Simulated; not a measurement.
Mg$_{8}$O$_{8}$F (cell charge −1, with a compensating background) (cell with a defect)

```
CELL_PARAMETERS angstrom
0.00000 4.17490 4.17490
4.17490 0.00000 4.17490
4.17490 4.17490 0.00000
ATOMIC_POSITIONS crystal
Mg 0.99849 0.99791 0.00483
O 0.26607 0.26561 0.20202
Mg 0.99848 0.99791 0.49845
O 0.26606 0.26559 0.76603
Mg 0.00722 0.49716 0.99767
O 0.24855 0.75007 0.25055
Mg 0.99850 0.50425 0.49847
O 0.26610 0.70151 0.76607
Mg 0.49767 0.00674 0.99765
O 0.75060 0.24797 0.25057
Mg 0.50486 0.99791 0.49846
O 0.70205 0.26561 0.76604
Mg 0.49771 0.49717 0.99768
O 0.75056 0.75006 0.25054
Mg 0.49769 0.49716 0.50719
O 0.75058 0.75007 0.74852
F 0.12508 0.12451 0.62505
```

PAW files of the earlier set (soft_1).

Level of theory: DFT PBE, scalar-relativistic, plane waves, PAW.

> Predict the valence pseudo-density and electron localisation function between the atoms.

Mg–F (1.83 Å): the density is about 0.54 e/Å³ at the midpoint; the ELF peaks at about 0.85 in the valence shell of F, 0.6 Å from its nucleus, and is about 0.30 at the midpoint (an ionic contact with no shared pair).
Mg–O (1.94 Å): ρ at the midpoint is about 0.48 e/Å³; the ELF peaks at about 0.80 in the valence shell of O, 0.7 Å from its nucleus, and is about 0.35 at the midpoint; a closed-shell, largely ionic contact.
Mg–O (2.07 Å): ρ is about 0.37 e/Å³ halfway; the ELF peaks at about 0.85 in the valence shell of O, 0.6 Å from its nucleus, and is about 0.35 at the midpoint: a closed-shell, largely ionic contact.
Mg–O (2.11 Å): ρ at the midpoint is about 0.33 e/Å³; the ELF peaks at about 0.85 in the valence shell of O, 0.6 Å from its nucleus, and is about 0.35 at the midpoint (a largely ionic contact).

> Does the calculation give a band gap?

It is gapped, with a Kohn–Sham gap of 3.4 eV on the k-point mesh, an upper bound to the gap of this method.

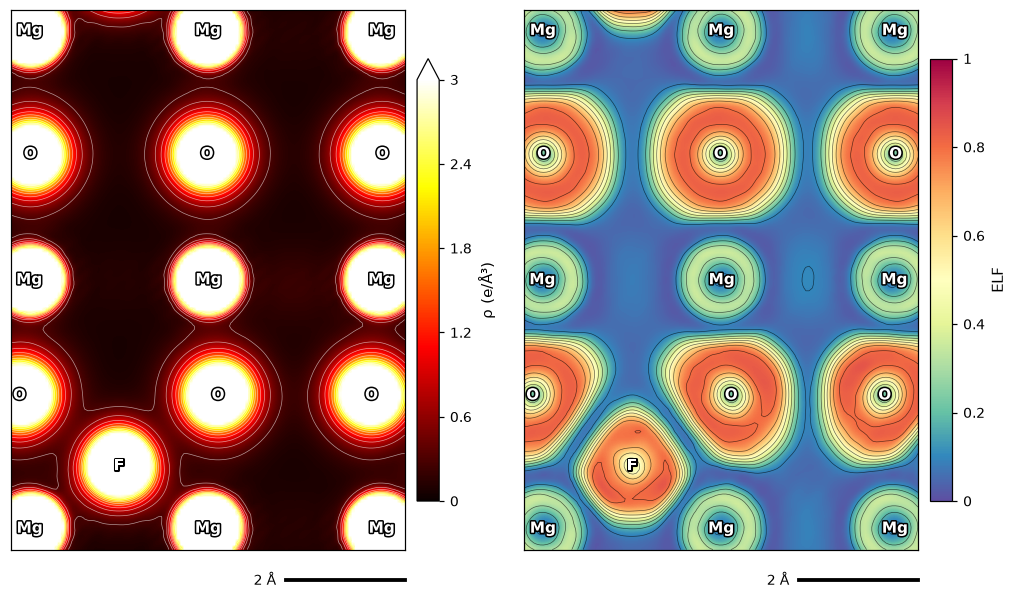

Computed valence pseudo-density and electron localisation function on the (11̄0) plane of the calculation cell, in this order. 

In a PAW calculation such maps are meaningful between the atoms, not at the nuclei.

Run time: the PBE relaxation behind this (17 atoms in its input) took 35 s (wall time) on one thread of Arm Neoverse V1, with a peak memory of 0.42 GiB. The command was `dft run input.yaml --threads 1 --pin off --max-ram 3072MiB --backend cpu --events-out ev --progress --plain --runs-dir out`. The host was shared, and the program was a development build.
